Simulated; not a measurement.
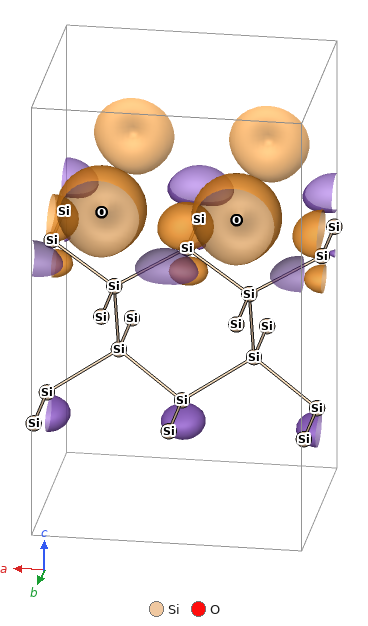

The picture shows: Si8O (slab). Isosurfaces of the magnetisation density (up minus down) at +0.02 (orange) and −0.02 e/Å³ (purple), seen at an oblique angle. Sticks mark near contacts.

A point of a scan over the structure, not its minimum; not relaxed (largest force 1.2 eV/Å); PAW files of the earlier set (soft_1); spin-polarised.

Method: DFT PBE+D3(BJ), scalar-relativistic, plane waves, PAW.

Core electrons are frozen (PAW), and the valence fields are smoothed inside the atomic spheres.

Q: Which atoms carry the moments, and with what signs?

A: The largest spin moments sit on O: +1.5 μB in one cell of 9 atoms, with smaller moments on other sites: Si (up to +0.05 μB): a single local moment. The cell of the calculation (9 atoms) carries 1.5 μB of net spin moment.

The PBE+D3(BJ) single point behind this (9 atoms in its input) took 35 s of wall time on one thread of Intel Xeon 6975P-C (Granite Rapids), with a peak memory of 0.74 GiB. The host was shared with other jobs. The program was a development build.
